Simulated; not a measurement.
Input file:

```
crystal:
  lattice:
    - [3.71, 0.0, 0.0]
    - [-1.855, 3.212954248, 0.0]
    - [0.0, 0.0, 5.691]
  atoms:
    - { symbol: As, position: [0.6666666667, 0.3333333333, 0.75] }
    - { symbol: As, position: [0.3333333333, 0.6666666667, 0.25] }
    - { symbol: Mn, position: [0.0, 0.0, 0.5], spin: 4.0 }
    - { symbol: Mn, position: [0.0, 0.0, 0.0], spin: 4.0 }
hamiltonian:
  xc: { exchange: pbe, correlation: pbe, exx: { coeff: 0.25, omega: 0.2 } }
  pseudopotentials: { kind: paw }
magnetization:
  spin_polarized: true
kpoints:
  mp_grid: { grid: [4, 4, 3] }
scf:
  occupations: { method: fermi_dirac, width: 0.05 }
output:
  forces: true
  stress: true
  eigenvalues: true
  write_density: true
  write_potential: true
  elf: true
  volumetric_format: npy
```

Command:

```sh
dft run input.yaml --threads 2 --pin off --max-ram 5632MiB --backend cpu --events-out ev --progress --plain --runs-dir out
```

Below, planes, directions and counts refer to the conventional cell (a = 3.71 Å, b = 3.71 Å, c = 5.69 Å, α = 90.00°, β = 90.00°, γ = 120.00°).

Space group P6₃/mmc; computed pressure about 9 GPa in this cell; spin-polarised.

Computed with Kohn-Sham DFT of a periodic cell, HSE06 form with a typed share of exact exchange, built-in PAW.

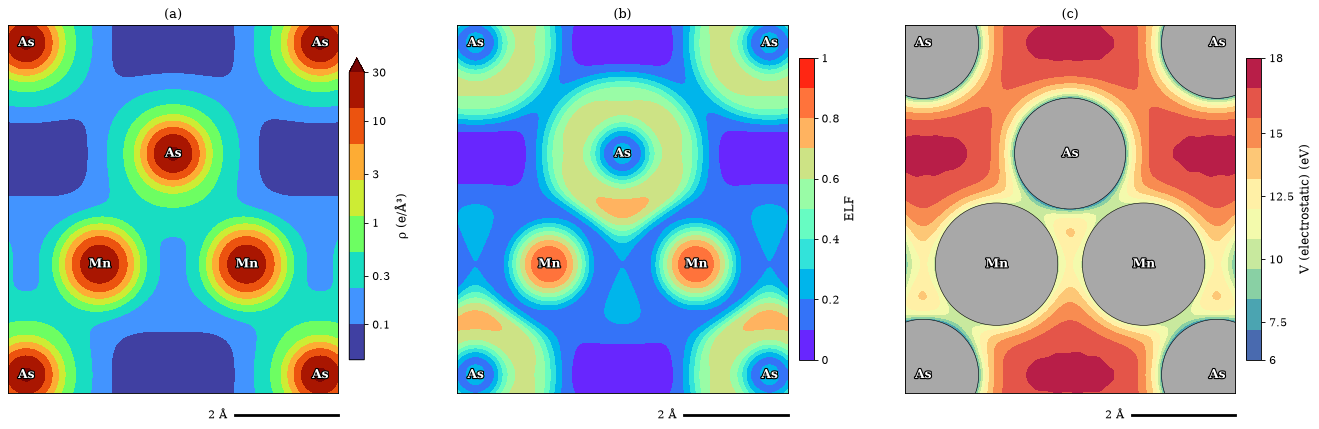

MnAs. (a) valence electron density; (b) ELF; (c) electrostatic potential energy of an electron on the (110) plane of the conventional cell. Grey discs cover the atomic cores in the potential map.

Read the bonding off the picture.

Answer. The section cuts through As and Mn sites. Mn–As (2.57 Å): ρ at the midpoint is about 0.37 e/Å³; the ELF is about 0.50 at the midpoint. Between the atoms the lowest density in this plane is 0.04 e/Å³. The features right at Mn lie inside the PAW spheres, where the map follows smoothed inner orbitals and isn't to be read closely. Outside the cores the potential energy rises away from the atoms and is highest about 2.1 Å from the nearest atoms; its zero is arbitrary.

Timing: a run of the calculation behind this (4 atoms in its input) took 42 s on 2 threads of Arm Neoverse V2, with a peak memory of 0.97 GiB. The host was shared with other jobs. The program was a development build.
